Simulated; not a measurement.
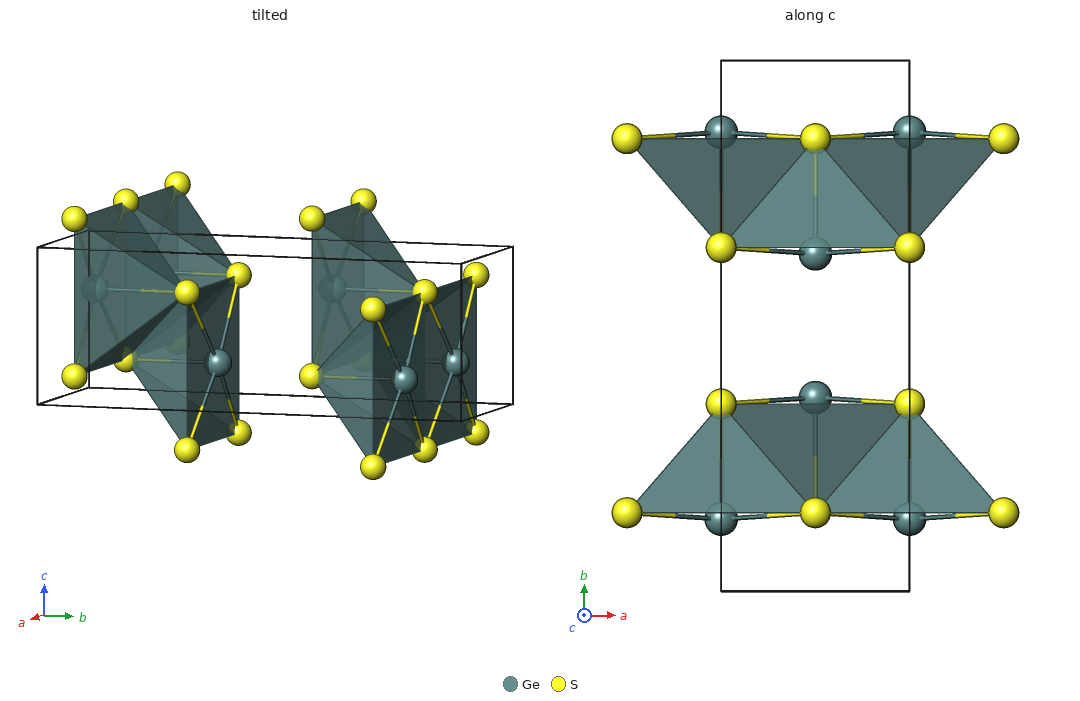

Structure drawing (polyhedral), viewed slightly off an axis and along the c axis. The conventional unit cell is drawn as a box. Some atoms of the next cells are drawn as well.

GeS, space group Cmcm (No. 63), a = 3.85 Å, b = 10.85 Å, c = 3.84 Å, α = 90.00°, β = 90.00°, γ = 90.00°.

Electronic-structure method: G0W0 on PBE, plane waves, PAW. Parameters: a 420 eV plane-wave basis, k-points about 0.43 Å⁻¹ apart, no spin polarisation.

Does it come out as a metal, or with a gap?

Answer. A semiconductor with a GW gap of 1.11 eV on the k-mesh; by the Kohn–Sham levels that the GW step starts from, with a gap of 0.90 eV, indirect; the smallest direct gap is 1.14 eV.

Starting structure: a structure listed in the Materials Project. Earlier steps of the study may have refined or changed the cell and positions. The program was used for an electronic-structure calculation on it.

Cost: a run of the calculation behind this (4 atoms in its input) needed 3.7 min of wall time on 2 threads of Arm Neoverse V1, with a peak memory of 0.67 GiB. The host was shared, and the program was a development build.
